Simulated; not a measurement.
**Geometry relaxation, with input and output: In₁₅GaP₁₆ (part 3 of 3)**

The same run, continued: In₁₅GaP₁₆ (defect cell, 32 atoms in the cell); DFT PBE, scalar-relativistic, plane waves, PAW, no spin polarisation; cutoff 420 eV, 4×4×4 k-mesh, Gaussian smearing of 0.02 eV. The structure derives from a Materials Project entry. It belongs to a series of runs on one base structure; here: Ga on a In site (a), charge +0, atoms relaxed at the host's cell.

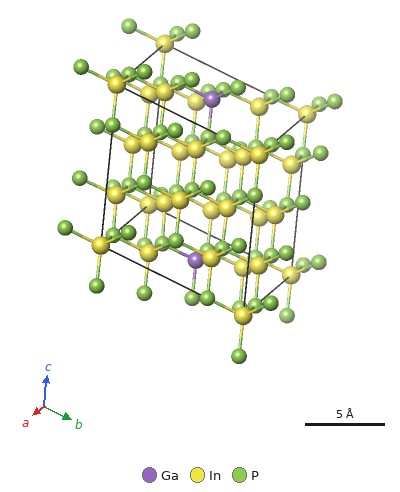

Figure 1. The geometry at step 3 of the log (ball-and-stick view of the cell of the calculation, seen slightly off an axis; bonded neighbours outside the cell are drawn too).

**Output, continued**
```
--- Relaxed structure (4 steps of the walk, 4 accepted, 0 SCFs on fresh bases) ---
  F+E_penalty+E_count = -99849.53102990 eV   max|allowed force component| = 2.262e-2 eV/Å
  atoms:
    - { symbol: Ga, position: [0.49999999999999994, 0.49999999999999994, 2.5582441819480317e-19] }
    - { symbol: In, position: [0.49999999999999994, 0.7482702915439395, 0.7527700128642936] }
    - { symbol: In, position: [0.49999999999999994, 3.3541423718875204e-19, 0.49999999999999994] }
    - { symbol: In, position: [0.7482702915439395, 0.2527700128642937, 0.0] }
    - { symbol: In, position: [0.49999999999999994, 0.2527700128642937, 0.2482702915439396] }
    - { symbol: In, position: [0.7482702915439395, 0.49999999999999994, 0.7527700128642936] }
    - { symbol: In, position: [0.7472299871357062, 0.7472299871357062, 0.49550027867964586] }
    - { symbol: In, position: [3.479212087449426e-19, 3.354142371887517e-19, 2.5582441819481054e-19] }
    - { symbol: In, position: [0.7472299871357062, -0.004499721320354089, 0.24722998713570626] }
    - { symbol: In, position: [0.004499721320354089, 0.25172970845606035, 0.7517297084560604] }
    - { symbol: In, position: [3.4792120874494266e-19, 0.49999999999999994, 0.49999999999999994] }
    - { symbol: In, position: [0.2527700128642937, 0.7482702915439395, 0.0] }
    - { symbol: In, position: [-0.004499721320354089, 0.7472299871357062, 0.24722998713570626] }
    - { symbol: In, position: [0.25172970845606035, 0.004499721320354089, 0.7517297084560604] }
    - { symbol: In, position: [0.25172970845606035, 0.25172970845606035, 0.504499721320354] }
    - { symbol: In, position: [0.2527700128642937, 0.49999999999999994, 0.2482702915439396] }
    - { symbol: P, position: [0.2639595988720286, 0.4999999999999999, 0.0] }
    - { symbol: P, position: [0.25078947750156566, 0.75243418165735, 0.7507894775015655] }
    - { symbol: P, position: [0.24756581834264993, -0.0016447041557843822, 0.49835529584421556] }
    - { symbol: P, position: [0.4999999999999999, 0.2639595988720286, 0.0] }
    - { symbol: P, position: [0.25078947750156566, 0.25078947750156566, 0.25243418165735004] }
    - { symbol: P, position: [0.4999999999999999, 0.4999999999999999, 0.7639595988720285] }
    - { symbol: P, position: [0.5, 0.7492105224984342, 0.5016447041557843] }
    - { symbol: P, position: [0.7492105224984342, 0.0016447041557843822, 0.0] }
    - { symbol: P, position: [0.5, 0.0016447041557843822, 0.2492105224984343] }
    - { symbol: P, position: [0.75243418165735, 0.25078947750156566, 0.7507894775015655] }
    - { symbol: P, position: [0.7492105224984342, 0.5, 0.5016447041557843] }
    - { symbol: P, position: [0.0016447041557843822, 0.7492105224984342, 0.0] }
    - { symbol: P, position: [0.7360404011279713, 0.7360404011279713, 0.23604040112797134] }
    - { symbol: P, position: [-0.0016447041557843822, -0.0016447041557843822, 0.7475658183426499] }
    - { symbol: P, position: [-0.0016447041557843822, 0.24756581834264993, 0.49835529584421556] }
    - { symbol: P, position: [0.0016447041557843822, 0.5, 0.2492105224984343] }
```

**Trajectory as extended XYZ (Å, eV, eV/Å), 3 of the 4 frames kept, from step=1 to step=4**
```
32
Lattice="-5.9598 5.9598 5.9598 5.9598 -5.9598 5.9598 5.9598 5.9598 -5.9598" Properties=species:S:1:pos:R:3:forces:R:3 step=1 energy=-99849.24188
Ga    0.0000    0.0000    5.9598    0.0000   0.0000   0.0000
In    5.9598    2.9799    2.9799    0.0193   0.0120  -0.0120
In    0.0000    5.9598    0.0000    0.0000   0.0000   0.0000
In   -2.9799    2.9799    5.9598    0.0120  -0.0120   0.0193
In    0.0000    2.9799    2.9799    0.0193  -0.0120   0.0120
In    2.9799    5.9598    2.9799    0.0120   0.0193  -0.0120
In    2.9799    2.9799    5.9598   -0.0120  -0.0120  -0.0193
In    0.0000    0.0000    0.0000    0.0000   0.0000   0.0000
In   -2.9799    5.9598    2.9799   -0.0120  -0.0193  -0.0120
In    5.9598    2.9799   -2.9799   -0.0193   0.0120   0.0120
In    5.9598    0.0000    0.0000    0.0000   0.0000   0.0000
In    2.9799   -2.9799    5.9598   -0.0120   0.0120   0.0193
In    5.9598   -2.9799    2.9799   -0.0193  -0.0120  -0.0120
In    2.9799    5.9598   -2.9799    0.0120  -0.0193   0.0120
In    2.9799    2.9799    0.0000    0.0120   0.0120  -0.0193
In    2.9799    0.0000    2.9799   -0.0120   0.0193   0.0120
P     1.4899   -1.4899    4.4698   -0.5271   0.5271   0.5271
P     7.4497    1.4899    1.4899    0.0068   0.0022   0.0068
P     1.4899    4.4698   -1.4899    0.0022  -0.0068  -0.0068
P    -1.4899    1.4899    4.4698    0.5271  -0.5271   0.5271
P     1.4899    1.4899    1.4899    0.0068   0.0068   0.0022
P     4.4698    4.4698    1.4899    0.5271   0.5271  -0.5271
P     4.4698    1.4899    4.4698   -0.0022   0.0068  -0.0068
P    -4.4698    4.4698    4.4698    0.0068  -0.0068  -0.0022
P    -1.4899    4.4698    1.4899   -0.0022  -0.0068   0.0068
P     1.4899    7.4497    1.4899    0.0022   0.0068   0.0068
P     1.4899    4.4698    4.4698    0.0068  -0.0022  -0.0068
P     4.4698   -4.4698    4.4698   -0.0068   0.0068  -0.0022
P     1.4899    1.4899    7.4497   -0.5271  -0.5271  -0.5271
P     4.4698    4.4698   -4.4698   -0.0068  -0.0068   0.0022
P     4.4698    1.4899   -1.4899   -0.0068   0.0022  -0.0068
P     4.4698   -1.4899    1.4899   -0.0068  -0.0022   0.0068
32
Lattice="-5.9598 5.9598 5.9598 5.9598 -5.9598 5.9598 5.9598 5.9598 -5.9598" Properties=species:S:1:pos:R:3:forces:R:3 step=3 energy=-99849.53103
Ga    0.0000    0.0000    5.9598    0.0000   0.0000   0.0000
In    5.9660    3.0067    2.9531   -0.0133   0.0049  -0.0049
In    0.0000    5.9598    0.0000    0.0000   0.0000   0.0000
In   -2.9531    2.9531    5.9660    0.0049  -0.0049  -0.0133
In    0.0062    2.9531    3.0067   -0.0133  -0.0049   0.0049
In    3.0067    5.9660    2.9531    0.0049  -0.0133  -0.0049
In    2.9531    2.9531    5.9536   -0.0049  -0.0049   0.0133
In    0.0000    0.0000    0.0000    0.0000   0.0000   0.0000
In   -3.0067    5.9536    2.9531   -0.0049   0.0133  -0.0049
In    5.9536    3.0067   -2.9531    0.0133   0.0049   0.0049
In    5.9598    0.0000    0.0000    0.0000   0.0000   0.0000
In    2.9531   -2.9531    5.9660   -0.0049   0.0049  -0.0133
In    5.9536   -3.0067    2.9531    0.0133  -0.0049  -0.0049
In    3.0067    5.9536   -2.9531    0.0049   0.0133   0.0049
In    3.0067    3.0067   -0.0062    0.0049   0.0049   0.0133
In    2.9531    0.0062    3.0067   -0.0049  -0.0133   0.0049
P     1.4068   -1.4068    4.5530    0.0046  -0.0046  -0.0046
P     7.4642    1.4849    1.5045   -0.0080  -0.0226  -0.0080
P     1.4849    4.4553   -1.5045   -0.0226   0.0080   0.0080
P    -1.4068    1.4068    4.5530   -0.0046   0.0046  -0.0046
P     1.5045    1.5045    1.4849   -0.0080  -0.0080  -0.0226
P     4.5530    4.5530    1.4068   -0.0046  -0.0046   0.0046
P     4.4749    1.5045    4.4553    0.0226  -0.0080   0.0080
P    -4.4553    4.4553    4.4749   -0.0080   0.0080   0.0226
P    -1.4849    4.4553    1.5045    0.0226   0.0080  -0.0080
P     1.4849    7.4642    1.5045   -0.0226  -0.0080  -0.0080
P     1.5045    4.4749    4.4553   -0.0080   0.0226   0.0080
P     4.4553   -4.4553    4.4749    0.0080  -0.0080   0.0226
P     1.4068    1.4068    7.3665    0.0046   0.0046   0.0046
P     4.4553    4.4553   -4.4749    0.0080   0.0080  -0.0226
P     4.4553    1.4849   -1.5045    0.0080  -0.0226   0.0080
P     4.4553   -1.4849    1.5045    0.0080   0.0226  -0.0080
32
Lattice="-5.9598 5.9598 5.9598 5.9598 -5.9598 5.9598 5.9598 5.9598 -5.9598" Properties=species:S:1:pos:R:3:forces:R:3 step=4 energy=-99849.53103
Ga    0.0000    0.0000    5.9598    0.0000   0.0000   0.0000
In    5.9660    3.0067    2.9531   -0.0132   0.0049  -0.0049
In    0.0000    5.9598    0.0000    0.0000   0.0000   0.0000
In   -2.9531    2.9531    5.9660    0.0049  -0.0049  -0.0132
In    0.0062    2.9531    3.0067   -0.0132  -0.0049   0.0049
In    3.0067    5.9660    2.9531    0.0049  -0.0132  -0.0049
In    2.9531    2.9531    5.9536   -0.0049  -0.0049   0.0132
In    0.0000    0.0000    0.0000    0.0000   0.0000   0.0000
In   -3.0067    5.9536    2.9531   -0.0049   0.0132  -0.0049
In    5.9536    3.0067   -2.9531    0.0132   0.0049   0.0049
In    5.9598    0.0000    0.0000    0.0000   0.0000   0.0000
In    2.9531   -2.9531    5.9660   -0.0049   0.0049  -0.0132
In    5.9536   -3.0067    2.9531    0.0132  -0.0049  -0.0049
In    3.0067    5.9536   -2.9531    0.0049   0.0132   0.0049
In    3.0067    3.0067   -0.0062    0.0049   0.0049   0.0132
In    2.9531    0.0062    3.0067   -0.0049  -0.0132   0.0049
P     1.4068   -1.4068    4.5530    0.0045  -0.0045  -0.0045
P     7.4642    1.4849    1.5045   -0.0080  -0.0226  -0.0080
P     1.4849    4.4553   -1.5045   -0.0226   0.0080   0.0080
P    -1.4068    1.4068    4.5530   -0.0045   0.0045  -0.0045
P     1.5045    1.5045    1.4849   -0.0080  -0.0080  -0.0226
P     4.5530    4.5530    1.4068   -0.0045  -0.0045   0.0045
P     4.4749    1.5045    4.4553    0.0226  -0.0080   0.0080
P    -4.4553    4.4553    4.4749   -0.0080   0.0080   0.0226
P    -1.4849    4.4553    1.5045    0.0226   0.0080  -0.0080
P     1.4849    7.4642    1.5045   -0.0226  -0.0080  -0.0080
P     1.5045    4.4749    4.4553   -0.0080   0.0226   0.0080
P     4.4553   -4.4553    4.4749    0.0080  -0.0080   0.0226
P     1.4068    1.4068    7.3665    0.0045   0.0045   0.0045
P     4.4553    4.4553   -4.4749    0.0080   0.0080  -0.0226
P     4.4553    1.4849   -1.5045    0.0080  -0.0226   0.0080
P     4.4553   -1.4849    1.5045    0.0080   0.0226  -0.0080
```

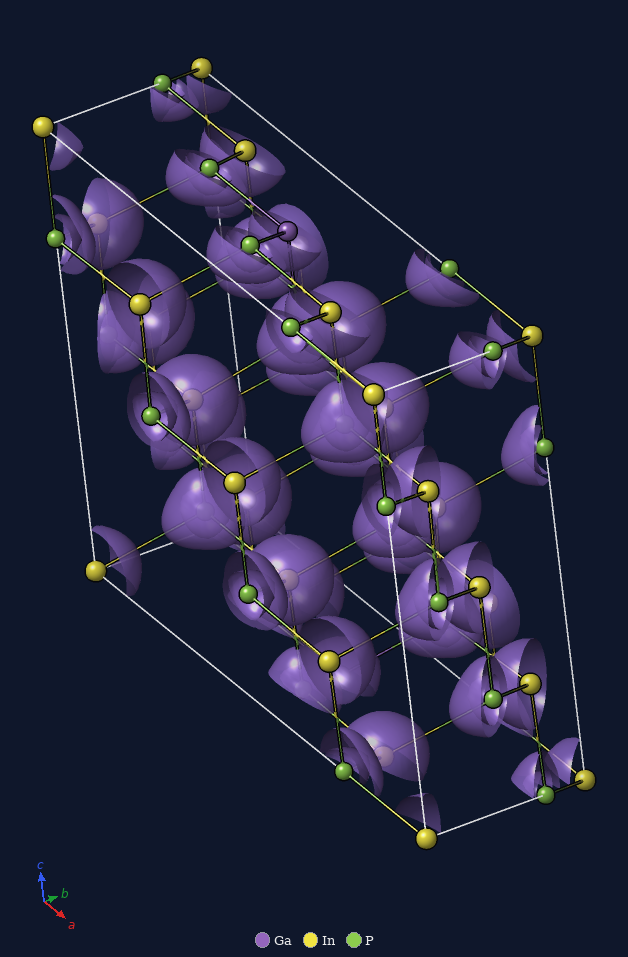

Figure 2. Isosurface of the valence charge density (pseudo) at 0.6 e/Å³ (purple), seen slightly off an axis. Sticks mark near contacts. The outline is the calculation cell. At this value the density breaks into separate islands; it holds about 60 % of the electrons treated as valence (semicore included). It is pinched off along the Ga–P (2.44 Å) and In–P (2.58 Å) contacts. On the grid the lowest density along these lines, outside the cores, is 0.46 e/Å³ (Ga–P, 2.44 Å) and 0.42 e/Å³ (In–P, 2.58 Å). In a PAW calculation such maps are meaningful between the atoms, not at the nuclei.

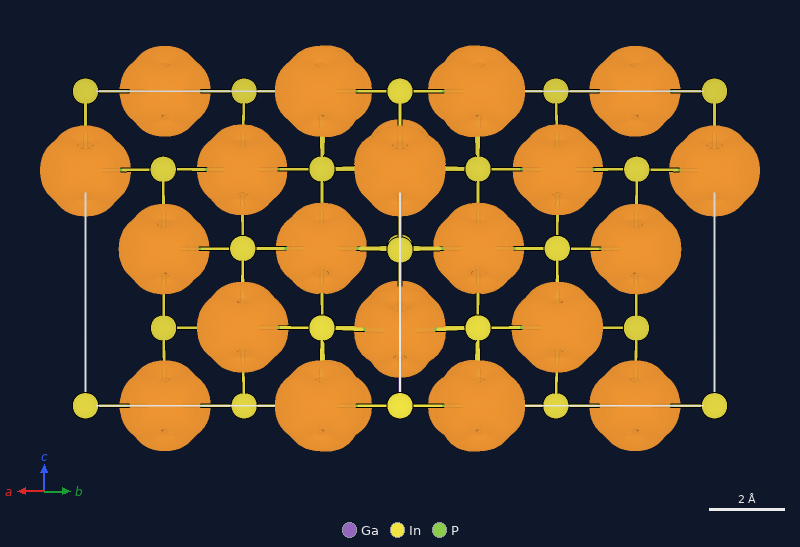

Figure 3. Isosurface of the electron localisation function at 0.75 (orange), seen along [110]. Only the valence region is drawn (cores and ρ < 0.01 e/Å³ removed). Sticks mark near contacts. The outline is the calculation cell. Values along some short contacts: Ga–P (2.44 Å): the ELF is about 0.75 at the midpoint. In–P (2.58 Å): the ELF is about 0.55 at the midpoint.

**Results in brief**

```csv
quantity,value
outcome,converged
electrons treated,288
free energy,−99849.5310 eV
Fermi energy,6.725 eV
gap on the k-point mesh,1.25 eV
final volume,846.74 Å³
largest force (length of the vector) at the end,0.025 eV/Å
wall time,3.3 min (CPU time 13 min)
peak memory,3 GiB
```

Hardware: 4 threads of Arm Neoverse V1. The machine was shared with other jobs. The program was a development build.
